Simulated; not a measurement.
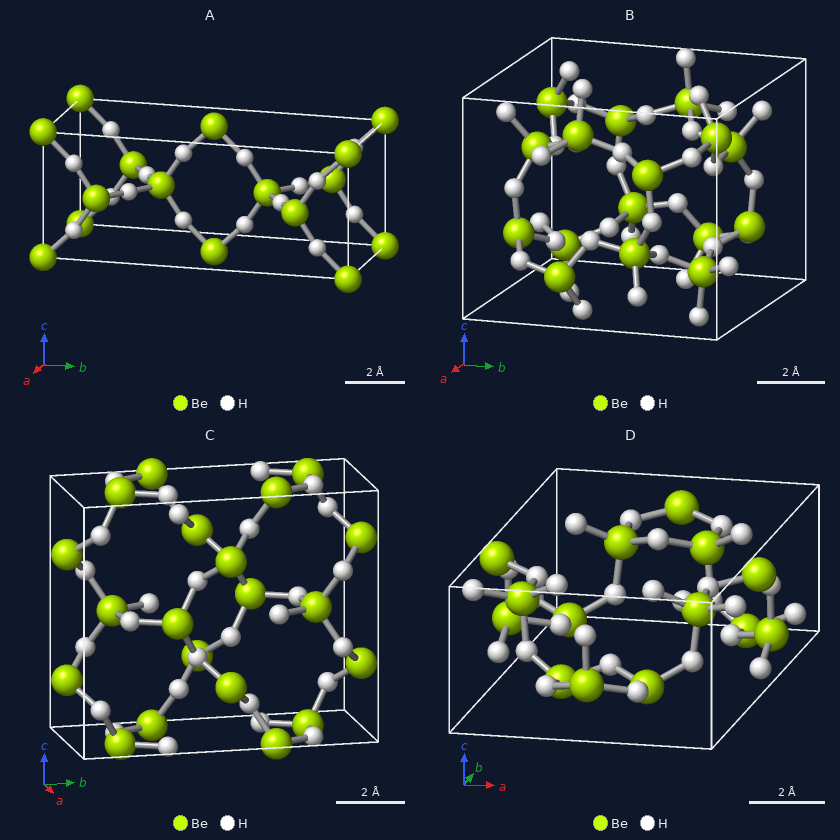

Four structures of BeH₂, each relaxed to rest (conventional cells in solid outline, small ones repeated, each panel with its own scale). Method: DFT PBE, scalar-relativistic, plane waves, PAW, without spin polarisation.

Question: Give the type and space group of each panel.

Answer: A: 18 atoms a cell on a base-centred orthorhombic lattice, Cmmm; B: 48 atoms a cell on a body-centred tetragonal lattice, I-4; C: 36 atoms a cell on a body-centred orthorhombic lattice, Ibam; D: 36 atoms a cell on a base-centred orthorhombic lattice, Cmc2_1.

Question: Rank them by energy, lowest first.

Answer: D, then C (+11 meV/atom), B (+21 meV/atom) and A (+220 meV/atom), energies at zero smearing.

Question: Collect the results in a table.

Answer:
| panel | structure | E − E(lowest) (meV/atom) | volume (Å³/atom) | gap (eV) |
| --- | --- | --- | --- | --- |
| D | Cmc2_1 | 0 | 10.4 | 5.31 |
| C | Ibam | 11 | 7.9 | 5.44 |
| B | I-4 | 21 | 9.2 | 5.98 |
| A | Cmmm | 220 | 12.2 | 2.51 |

Some of these may be structure types tried for this composition rather than known phases, and the most stable form need not be among them. Gaps are taken on the k-mesh or band path of each run.

Timing: 4 timed runs behind this (PBE cell relaxation; inputs of 9 to 24 atoms) needed 15 s to 2.2 min of wall time each, on one thread of various Arm Neoverse and Intel Xeon processors. Launch command: `dft run input.yaml --threads 1 --pin off --max-ram 2560MiB --backend cpu --events-out ev --progress --plain --runs-dir out`. The hosts were shared, and the program was a development build.
